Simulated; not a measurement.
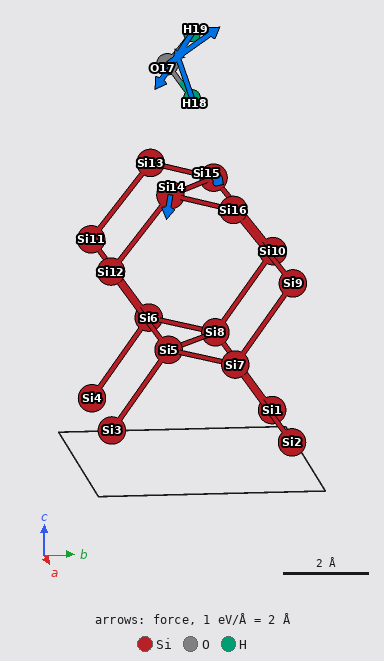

Starting geometry of a slab of composition Si$_{16}$H$_{2}$O (cut from the Fd-3m phase) with the computed forces as blue arrows. A ball-and-stick model of the cell of the calculation, outlined in the plane, without the vacuum (origin shifted), seen from a free direction.

Case: 1 H2O a cell, upright, over a bridge Si-Si site. The slab is the (1 1 0) face of Si with H2O on it. 8 atoms are held fixed.

These are results of DFT PBE+D3(BJ), scalar-relativistic, plane waves, PAW, not measurements.

The input:
```yaml
crystal:
  lattice:
    - [7.6671877233, 0.0, 0.0]
    - [0.0, 5.4215204318, 0.0]
    - [0.0, 0.0, 25.3164907925]
  atoms:
    - { symbol: Si, position: [0.25, 0.0, 0.3159995619] }
    - { symbol: Si, position: [0.75, 0.0, 0.3159995619] }
    - { symbol: Si, position: [0.5, 0.25, 0.3159995619] }
    - { symbol: Si, position: [0.0, 0.25, 0.3159995619] }
    - { symbol: Si, position: [0.5, 0.5, 0.3917129357] }
    - { symbol: Si, position: [0.0, 0.5, 0.3917129357] }
    - { symbol: Si, position: [0.75, 0.75, 0.3917129357] }
    - { symbol: Si, position: [0.25, 0.75, 0.3917129357] }
    - { symbol: Si, position: [0.75, 0.0036677553, 0.4679304438] }
    - { symbol: Si, position: [0.25, 0.0036677553, 0.4679304438] }
    - { symbol: Si, position: [0.0, 0.2463322447, 0.4679304438] }
    - { symbol: Si, position: [0.5, 0.2463322447, 0.4679304438] }
    - { symbol: Si, position: [0.0, 0.5080634537, 0.539568104] }
    - { symbol: Si, position: [0.5, 0.5080634537, 0.539568104] }
    - { symbol: Si, position: [0.25, 0.7419365463, 0.539568104] }
    - { symbol: Si, position: [0.75, 0.7419365463, 0.539568104] }
    - { symbol: O, position: [0.3448310104, 0.5216544709, 0.6550264439] }
    - { symbol: H, position: [0.375, 0.625, 0.6240979868] }
    - { symbol: H, position: [0.375, 0.625, 0.685958851] }
basis:
  ecutwfc: 420
kpoints:
  mp_grid: { grid: [2, 3, 1] }
hamiltonian:
  xc: pbe
  dispersion: d3bj
scf:
  occupations: { method: gaussian, width: 0.05 }
output:
  forces: true
  eigenvalues: true
  write_density: true
  write_potential: true
  elf: true
  volumetric_format: npy
relax:
  adjacent_minimum: "off"
  f_tol: 0.04
  max_steps: 100
  constraints: [{ sites: [0, 1, 2, 3, 4, 5, 6, 7] }]
efield:
  axis: 3
  dipole_correction: true
  ramp_width: 0.04
```

Run as
```bash
dft run input.yaml --threads 2 --pin off --max-ram 5120MiB --backend cpu --events-out ev --progress --plain --runs-dir out
```

Question: Is this structure relaxed? If not, where do the atoms go?

Answer: It isn't relaxed: the largest force vector, on H19, is 0.84 eV/Å. The final displacements have little in common with the starting forces (cosine between the two patterns 0.07). The largest move is that of H18, 2.83 Å at 68° to the normal (−c side). By element the largest moves are H 2.83 Å, O 2.16 Å, Si 0.46 Å. The cell stays as it was. Among the contacts that change: Si14–O17 3.157 → 1.965 Å, Si14–Si16 2.298 → 2.373 Å, Si14–Si15 2.298 → 2.355 Å, Si10–Si15 2.303 → 2.354 Å. New near contacts form: Si14–O17 (3.16 → 1.97 Å). Bond angles that change, for instance: Si9–Si16–Si13 109.9° → 88.6°, Si10–Si15–Si13 109.9° → 91.7°, Si9–Si16–Si14 109.9° → 96.5°. After 43 accepted moves (48 points after the start) the energy has fallen by 1.120 eV per cell of the calculation. The largest force component left free by the constraints goes from 0.71 to 0.022 eV/Å. The line search rejected the trial steps at points 2, 9, 30, 44, 47 of the run, counted from 0.

Limits of the set-up: the periodic images lie only 5.4 Å apart, so the values are limited by the cell's size.

Cost: the PBE+D3(BJ) relaxation behind this (19 atoms in its input) took 14 min of wall time on 2 threads of Arm Neoverse V1, with a peak memory of 1.2 GiB. The host was shared with other jobs. The program was a development build.
